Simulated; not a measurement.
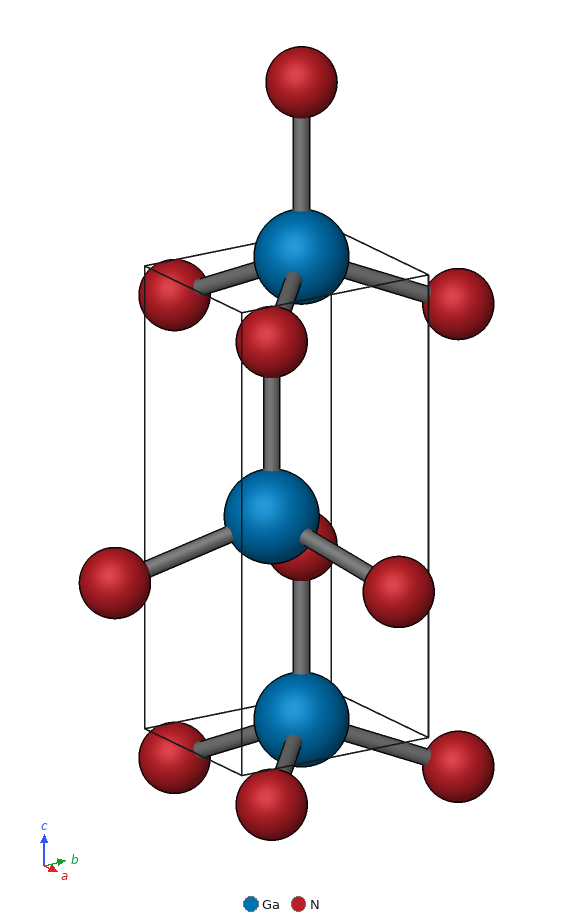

This ball-and-stick model is shown slightly off an axis. The simulation cell is drawn as a box. Some atoms of the next cells are drawn as well.

```xyz
4
Lattice="3.2184 0.0000 0.0000 -1.6092 2.7872 0.0000 0.0000 0.0000 5.2430" Properties=species:S:1:pos:R:3 pbc="T T T"
Ga    0.0000    1.8582    5.2385
Ga    1.6092    0.9291    2.6170
N     0.0000    1.8582    1.9707
N     1.6092    0.9291    4.5922
```

Theory: DFT PBE, scalar-relativistic, plane waves, PAW. Numerical settings: 420 eV cutoff, a 12×12×6 sampling of the Brillouin zone, Gaussian smearing of 0.02 eV, no spin polarisation.

> Give the Bader charge of each element.

Ga +1.55 e; N -1.55 e.

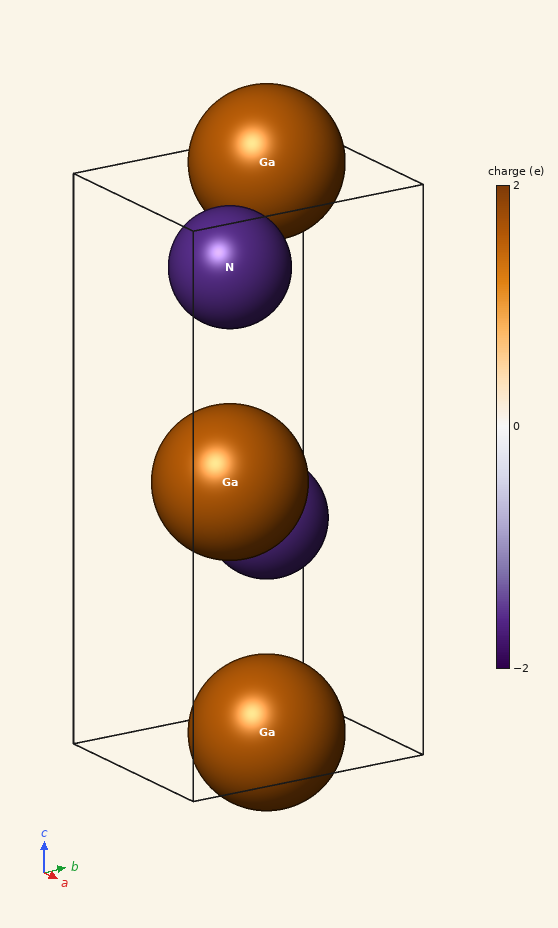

The atoms coloured by those charges.

Provenance: a structure as deposited in the Crystallography Open Database. Earlier steps of the study may have refined or changed the cell and positions. It was run through an electronic-structure code as a DFT input.

Time and hardware: a run of the PBE single point behind this (4 atoms in its input) took 73 s of wall time on one thread of Intel Xeon Platinum 8375C (Ice Lake), with a peak memory of 0.46 GiB. The host was shared with other jobs. The program was a development build.
